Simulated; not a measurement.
**Run report: MoW11S24, single-point calculation (part 2 of 2)**

Continued. System: MoW11S24 (defect cell, 36 atoms in the cell). Method: DFT PBE, scalar-relativistic, plane waves, PAW, spin-polarised; cutoff 420 eV, 2×2×2 k-mesh, Gaussian smearing of 0.05 eV, collinear spins. The structure derives from a Materials Project entry.

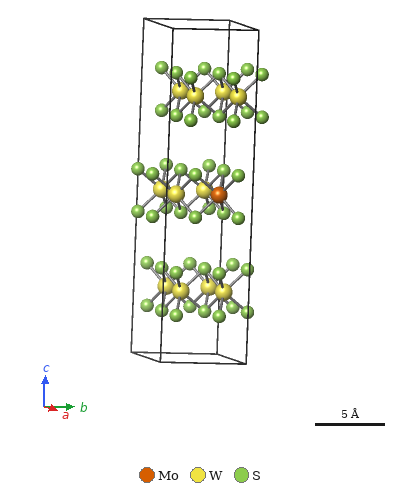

The input geometry (ball-and-stick view of the cell of the calculation, with the vacuum cut short, seen slightly off an axis; bonded neighbours outside the cell are drawn too). An atom can appear more than once, as a periodic image.

**What the program printed, continued**
```
--- Forces (eV/Å), atoms counted from 1 ---
  atom   1  Mo    -0.00183556     0.00150526    -0.00049237
  atom   2  W     -0.00117637     0.00087427    -0.00252497
  atom   3  W      0.00291239    -0.00111698     0.00163523
  atom   4  W      0.00136560     0.00085307    -0.00033916
  atom   5  W      0.00000720    -0.00001092     0.00031429
  atom   6  W     -0.00002296    -0.00001713     0.00042576
  atom   7  W      0.00000729     0.00002264     0.00057144
  atom   8  W      0.00001297    -0.00000164     0.00047357
  atom   9  W     -0.00003172    -0.00001114    -0.00028595
  atom  10  W      0.00000821    -0.00001184    -0.00040579
  atom  11  W      0.00000169    -0.00000661    -0.00047263
  atom  12  W      0.00001770     0.00002968    -0.00068461
  atom  13  S     -0.00001822    -0.00000276    -0.00052005
  atom  14  S      0.00001604    -0.00000705    -0.00040579
  atom  15  S     -0.00001019     0.00000887    -0.00040438
  atom  16  S     -0.00001778     0.00004597    -0.00036364
  atom  17  S     -0.00009009     0.00002387    -0.00145224
  atom  18  S     -0.00001157     0.00001743    -0.00148156
  atom  19  S     -0.00002115    -0.00003967    -0.00142779
  atom  20  S      0.00014177     0.00003351    -0.00141966
  atom  21  S      0.00047586    -0.00062578    -0.00088365
  atom  22  S      0.00025616    -0.00011223    -0.00098241
  atom  23  S     -0.00074435     0.00007897    -0.00207107
  atom  24  S     -0.00048992    -0.00159804    -0.00278289
  atom  25  S     -0.00002824     0.00003870     0.00152294
  atom  26  S     -0.00001253    -0.00005793     0.00168643
  atom  27  S      0.00004943    -0.00004312     0.00163768
  atom  28  S      0.00000780     0.00003839     0.00163666
  atom  29  S      0.00001389    -0.00000871     0.00032716
  atom  30  S      0.00000314    -0.00004121     0.00020488
  atom  31  S     -0.00002474     0.00000406     0.00012584
  atom  32  S     -0.00001730     0.00002393     0.00010346
  atom  33  S      0.00057781     0.00065307     0.00295894
  atom  34  S     -0.00053636     0.00082114     0.00099523
  atom  35  S     -0.00012160    -0.00115096     0.00165748
  atom  36  S     -0.00066452    -0.00020790     0.00310120
  max |Σ_I F_I| component: 2.24e-5 eV/Å
--- Band table (eV; the first three rows and the last of 16) ---
  k-point 0 ↑: bands = ["-68.9911", "-68.9786", "-68.9786", "-68.9522", "-68.9522", "-68.9355", "-68.9355", "-68.9355", "-68.9355", "-68.9355", "-68.9355", "-55.9380", "-33.4456", "-33.4084", "-33.4084", "-33.4084", "-33.4084", "-33.4084", "-33.4084", "-33.3566", "-33.3565", "-33.2536", "-33.2290", "-33.2290", "-33.2072", "-33.2072", "-33.2031", "-33.1674", "-33.1674", "-33.1674", "-33.1674", "-33.1674", "-33.1674", "-33.1556", "-33.1555", "-33.1555", "-33.1555", "-33.1555", "-33.1555", "-33.1456",
      "-33.1455", "-33.0771", "-33.0771", "-33.0771", "-33.0771", "-30.0652", "-30.0652", "-30.0503", "-9.7639", "-9.7635", "-9.6617", "-8.1395", "-8.1336", "-8.0998", "-7.6524", "-7.6524", "-7.6524", "-7.6522", "-7.6522", "-7.6522", "-7.6120", "-7.6003", "-7.6001", "-7.3966", "-7.3920", "-7.3920", "-7.3918", "-7.3918", "-7.3918", "-7.3905", "-7.3471", "-7.3468", "-1.4806", "-1.4806", "-1.4780", "-1.4775", "-1.4775", "-1.4775", "-1.4459", "-1.4458",
      "-1.4013", "-1.3455", "-1.3050", "-1.0368", "-0.1439", "-0.1439", "-0.1413", "-0.1401", "-0.1401", "-0.1400", "-0.1184", "-0.1182", "-0.0778", "0.5599", "0.5634", "0.5635", "0.5828", "0.5828", "0.5829", "0.6277", "0.6355", "0.6356", "1.5674", "1.5885", "1.5885", "1.5887", "1.5887", "1.5887", "1.5889", "1.6076", "1.6076", "2.1468", "2.1468", "2.1469", "2.1469", "2.1505", "2.1505", "2.6700", "2.8542", "2.8546",
      "2.8566", "2.8577", "2.8577", "2.8578", "2.8634", "2.8637", "2.8640", "2.8808", "3.1069", "3.3474", "3.3477", "3.3747", "3.3747", "3.3747", "3.3747", "3.7166", "3.7166", "3.7170", "3.7185", "3.7185", "3.7185", "3.7318", "3.7322", "3.7358", "4.0340", "4.0707", "4.0707", "4.0712", "4.0712", "4.0712", "4.0720", "4.1227", "4.1229", "4.7822", "4.9694", "5.0951", "7.4531", "7.4536", "7.7605", "7.7608",
      "7.8076", "7.8496", "7.8496", "7.8496", "7.8497", "7.8497", "7.8497", "7.8756", "7.8756", "7.8756", "7.8756", "7.9161", "8.0052", "8.0055", "8.0256", "8.0256", "8.0265", "8.0265", "8.2224", "8.2225", "8.2943", "8.2943", "8.2944", "8.2954", "8.3004", "8.3004", "8.8217", "8.8225", "8.9154", "9.0197", "9.0198", "9.0198", "9.0654"]
  k-point 1 ↑: bands = ["-68.9911", "-68.9786", "-68.9786", "-68.9522", "-68.9522", "-68.9355", "-68.9355", "-68.9355", "-68.9355", "-68.9355", "-68.9355", "-55.9380", "-33.4456", "-33.4084", "-33.4084", "-33.4084", "-33.4084", "-33.4084", "-33.4084", "-33.3566", "-33.3565", "-33.2536", "-33.2290", "-33.2290", "-33.2072", "-33.2072", "-33.2031", "-33.1674", "-33.1674", "-33.1674", "-33.1674", "-33.1674", "-33.1674", "-33.1556", "-33.1555", "-33.1555", "-33.1555", "-33.1555", "-33.1555", "-33.1456",
      "-33.1455", "-33.0771", "-33.0771", "-33.0771", "-33.0771", "-30.0652", "-30.0652", "-30.0503", "-9.7639", "-9.7635", "-9.6617", "-8.1395", "-8.1336", "-8.0998", "-7.6524", "-7.6524", "-7.6524", "-7.6522", "-7.6522", "-7.6522", "-7.6120", "-7.6003", "-7.6001", "-7.3966", "-7.3920", "-7.3920", "-7.3918", "-7.3918", "-7.3918", "-7.3905", "-7.3471", "-7.3468", "-1.4806", "-1.4806", "-1.4780", "-1.4775", "-1.4775", "-1.4775", "-1.4459", "-1.4458",
      "-1.4013", "-1.3455", "-1.3050", "-1.0368", "-0.1439", "-0.1439", "-0.1413", "-0.1401", "-0.1401", "-0.1400", "-0.1184", "-0.1182", "-0.0778", "0.5599", "0.5634", "0.5635", "0.5828", "0.5828", "0.5829", "0.6277", "0.6355", "0.6356", "1.5674", "1.5885", "1.5885", "1.5887", "1.5887", "1.5887", "1.5889", "1.6076", "1.6076", "2.1468", "2.1468", "2.1469", "2.1469", "2.1505", "2.1505", "2.6700", "2.8542", "2.8546",
      "2.8566", "2.8577", "2.8577", "2.8578", "2.8634", "2.8637", "2.8641", "2.8808", "3.1068", "3.3474", "3.3477", "3.3747", "3.3747", "3.3748", "3.3748", "3.7166", "3.7166", "3.7170", "3.7185", "3.7185", "3.7185", "3.7318", "3.7322", "3.7358", "4.0340", "4.0707", "4.0707", "4.0712", "4.0712", "4.0712", "4.0720", "4.1227", "4.1229", "4.7823", "4.9692", "5.0952", "7.4531", "7.4536", "7.7605", "7.7608",
      "7.8076", "7.8496", "7.8496", "7.8496", "7.8497", "7.8497", "7.8497", "7.8755", "7.8755", "7.8756", "7.8756", "7.9161", "8.0052", "8.0055", "8.0255", "8.0255", "8.0265", "8.0265", "8.2224", "8.2225", "8.2943", "8.2943", "8.2944", "8.2954", "8.3004", "8.3004", "8.8217", "8.8225", "8.9154", "9.0197", "9.0198", "9.0198", "9.0654"]
  k-point 2 ↑: bands = ["-68.9869", "-68.9828", "-68.9786", "-68.9439", "-68.9439", "-68.9439", "-68.9438", "-68.9355", "-68.9355", "-68.9355", "-68.9355", "-55.9380", "-33.3866", "-33.3475", "-33.3475", "-33.3474", "-33.3474", "-33.2901", "-33.2890", "-33.2691", "-33.2595", "-33.2451", "-33.2451", "-33.2451", "-33.2451", "-33.2380", "-33.2227", "-33.2185", "-33.2185", "-33.2185", "-33.2185", "-33.2072", "-33.1983", "-33.1983", "-33.1983", "-33.1983", "-33.1675", "-33.1674", "-33.1674", "-33.1674",
      "-33.1563", "-33.1165", "-33.1165", "-33.1165", "-33.1165", "-30.0742", "-30.0682", "-30.0505", "-8.8458", "-8.8432", "-8.8430", "-8.8430", "-8.8298", "-8.6946", "-7.8034", "-7.8004", "-7.7981", "-7.7981", "-7.7794", "-7.7541", "-7.6834", "-7.6834", "-7.6832", "-7.6831", "-7.6324", "-7.6313", "-7.3686", "-7.3678", "-7.3674", "-7.3674", "-7.3531", "-7.3229", "-0.7004", "-0.6991", "-0.6987", "-0.6987", "-0.6766", "-0.5796", "-0.5190", "-0.4835",
      "-0.4755", "-0.4754", "-0.4252", "-0.3165", "-0.2540", "-0.2525", "-0.2520", "-0.2519", "-0.2406", "-0.2080", "0.5028", "0.5077", "0.5077", "0.5078", "0.5431", "0.6315", "0.8483", "0.8551", "0.8551", "0.8563", "0.8858", "1.0529", "1.0977", "1.1126", "1.1430", "1.1447", "1.1813", "1.2018", "1.4290", "1.4344", "1.4596", "1.4604", "1.4992", "1.5126", "1.6824", "1.6827", "1.6856", "1.6858", "1.7273", "1.7445",
      "2.2923", "2.3131", "2.3134", "2.3134", "2.3135", "2.3231", "2.9765", "2.9838", "2.9842", "2.9842", "2.9845", "2.9924", "3.0711", "3.0716", "3.0716", "3.0723", "3.0728", "3.0978", "3.2497", "3.2776", "3.3312", "3.3312", "3.4180", "3.4519", "4.1000", "4.1129", "4.1406", "4.1407", "4.1456", "4.1502", "4.3495", "4.3770", "4.3993", "4.3993", "4.3995", "4.4000", "7.0261", "7.1361", "7.2341", "7.2519",
      "7.2948", "7.3020", "7.3765", "7.4081", "7.4176", "7.4193", "7.4248", "7.4726", "7.4794", "7.5318", "7.5401", "7.5401", "7.5404", "7.5458", "7.7769", "7.9951", "8.0754", "8.1481", "8.1657", "8.1714", "8.2285", "8.2561", "8.2635", "8.2645", "8.2896", "8.2959", "8.3155", "8.3393", "8.4196", "8.4248", "8.4504", "8.4888", "8.7497"]
  k-point 7 ↓: bands = ["-68.9870", "-68.9827", "-68.9786", "-68.9439", "-68.9439", "-68.9439", "-68.9438", "-68.9355", "-68.9355", "-68.9355", "-68.9355", "-55.9380", "-33.3866", "-33.3475", "-33.3475", "-33.3475", "-33.3474", "-33.2900", "-33.2890", "-33.2691", "-33.2595", "-33.2451", "-33.2451", "-33.2451", "-33.2451", "-33.2381", "-33.2226", "-33.2185", "-33.2185", "-33.2185", "-33.2185", "-33.2072", "-33.1983", "-33.1983", "-33.1983", "-33.1982", "-33.1675", "-33.1674", "-33.1674", "-33.1674",
      "-33.1563", "-33.1165", "-33.1165", "-33.1165", "-33.1165", "-30.0743", "-30.0682", "-30.0505", "-8.8458", "-8.8432", "-8.8430", "-8.8430", "-8.8298", "-8.6946", "-7.8035", "-7.8004", "-7.7981", "-7.7981", "-7.7795", "-7.7539", "-7.6834", "-7.6834", "-7.6832", "-7.6831", "-7.6323", "-7.6314", "-7.3686", "-7.3678", "-7.3674", "-7.3674", "-7.3533", "-7.3226", "-0.7004", "-0.6991", "-0.6987", "-0.6987", "-0.6768", "-0.5794", "-0.5191", "-0.4835",
      "-0.4755", "-0.4754", "-0.4253", "-0.3164", "-0.2540", "-0.2525", "-0.2520", "-0.2519", "-0.2406", "-0.2080", "0.5028", "0.5077", "0.5077", "0.5078", "0.5432", "0.6314", "0.8483", "0.8551", "0.8551", "0.8563", "0.8861", "1.0527", "1.0978", "1.1125", "1.1430", "1.1447", "1.1815", "1.2016", "1.4290", "1.4344", "1.4596", "1.4604", "1.4992", "1.5126", "1.6824", "1.6827", "1.6856", "1.6858", "1.7271", "1.7446",
      "2.2923", "2.3131", "2.3134", "2.3134", "2.3135", "2.3233", "2.9764", "2.9838", "2.9842", "2.9842", "2.9845", "2.9925", "3.0714", "3.0716", "3.0716", "3.0723", "3.0729", "3.0974", "3.2495", "3.2776", "3.3312", "3.3312", "3.4178", "3.4521", "4.1000", "4.1127", "4.1406", "4.1407", "4.1456", "4.1501", "4.3505", "4.3760", "4.3993", "4.3993", "4.3995", "4.4000", "7.0259", "7.1360", "7.2349", "7.2516",
      "7.2946", "7.3018", "7.3765", "7.4082", "7.4176", "7.4193", "7.4249", "7.4726", "7.4796", "7.5317", "7.5401", "7.5401", "7.5404", "7.5457", "7.7769", "7.9951", "8.0753", "8.1479", "8.1660", "8.1717", "8.2286", "8.2561", "8.2635", "8.2645", "8.2895", "8.2959", "8.3155", "8.3393", "8.4196", "8.4247", "8.4505", "8.4888", "8.7495"]
--- Löwdin populations: 36 sites ---
  site symbol       q [e]    m [muB]
     0     Mo     13.7344    -0.0000
     1      W     13.5064     0.0000
     2      W     13.5064     0.0000
     3      W     13.5064     0.0000
     4      W     13.5290     0.0000
     5      W     13.5290    -0.0000
     6      W     13.5290    -0.0000
     7      W     13.5290     0.0000
     8      W     13.5290    -0.0000
     9      W     13.5290     0.0000
    10      W     13.5290     0.0000
    11      W     13.5291     0.0000
    12      S      6.1158    -0.0000
    13      S      6.1158     0.0000
    14      S      6.1158     0.0000
    15      S      6.1158    -0.0000
    16      S      6.1163    -0.0000
    17      S      6.1164    -0.0000
    18      S      6.1164    -0.0000
    19      S      6.1164    -0.0000
    20      S      6.0998    -0.0000
    21      S      6.1160    -0.0000
    22      S      6.0997     0.0000
    23      S      6.0998     0.0000
    24      S      6.1163    -0.0000
    25      S      6.1164     0.0000
    26      S      6.1164     0.0000
    27      S      6.1164    -0.0000
    28      S      6.1158    -0.0000
    29      S      6.1158     0.0000
    30      S      6.1158     0.0000
    31      S      6.1158     0.0000
    32      S      6.1161    -0.0000
    33      S      6.0998    -0.0000
    34      S      6.0997     0.0000
    35      S      6.0997     0.0000
  spilling = 0.009058 (of n_electrons = 312.000000)
--- Bader charges: 36 sites ---
  site symbol  charge [e]  shift [e]    m [muB]
     0     Mo      1.2101     0.0018     0.0000
     1      W      1.3846     0.0049     0.0000
     2      W      1.3846     0.0049     0.0000
     3      W      1.3846     0.0049     0.0000
     4      W      1.3745     0.0048     0.0000
     5      W      1.3746     0.0048     0.0000
     6      W      1.3746     0.0048     0.0000
     7      W      1.3746     0.0048     0.0000
     8      W      1.3746     0.0048     0.0000
     9      W      1.3746     0.0048     0.0000
    10      W      1.3745     0.0048     0.0000
    11      W      1.3746     0.0048     0.0000
    12      S     -0.6873     0.0024     0.0000
    13      S     -0.6874     0.0024     0.0000
    14      S     -0.6873     0.0024     0.0000
    15      S     -0.6873     0.0024     0.0000
    16      S     -0.6871     0.0024     0.0000
    17      S     -0.6872     0.0024     0.0000
    18      S     -0.6872     0.0024     0.0000
    19      S     -0.6872     0.0024     0.0000
    20      S     -0.6647     0.0019     0.0000
    21      S     -0.6881     0.0024     0.0000
    22      S     -0.6647     0.0019     0.0000
    23      S     -0.6646     0.0019     0.0000
    24      S     -0.6872     0.0024     0.0000
    25      S     -0.6872     0.0024     0.0000
    26      S     -0.6872     0.0024     0.0000
    27      S     -0.6872     0.0024     0.0000
    28      S     -0.6874     0.0024     0.0000
    29      S     -0.6873     0.0024     0.0000
    30      S     -0.6874     0.0024     0.0000
    31      S     -0.6874     0.0024     0.0000
    32      S     -0.6881     0.0024     0.0000
    33      S     -0.6647     0.0019     0.0000
    34      S     -0.6646     0.0019     0.0000
    35      S     -0.6646     0.0019     0.0000
  estimated error of the sums over rays = 3.6e-4 e
```

**Results in brief**

- outcome: converged
- electrons treated: 312
- free energy: −140869.3200 eV
- Fermi energy: 6.060 eV
- gap on the k-point mesh: 1.93 eV
- net moment of the cell: 0.00 μB
- integrated absolute moment: 0.00 μB
- largest force (length of the vector): 0.004 eV/Å
- hardware: 4 threads of Arm Neoverse V2, 24 GiB of memory available, shared host
- wall time: 2.8 min (CPU time 11 min)
- peak memory: 5.2 GiB

**Notes**

Warnings of the run: starting moments were lost or changed. Spin–orbit coupling is left out, which matters for W.
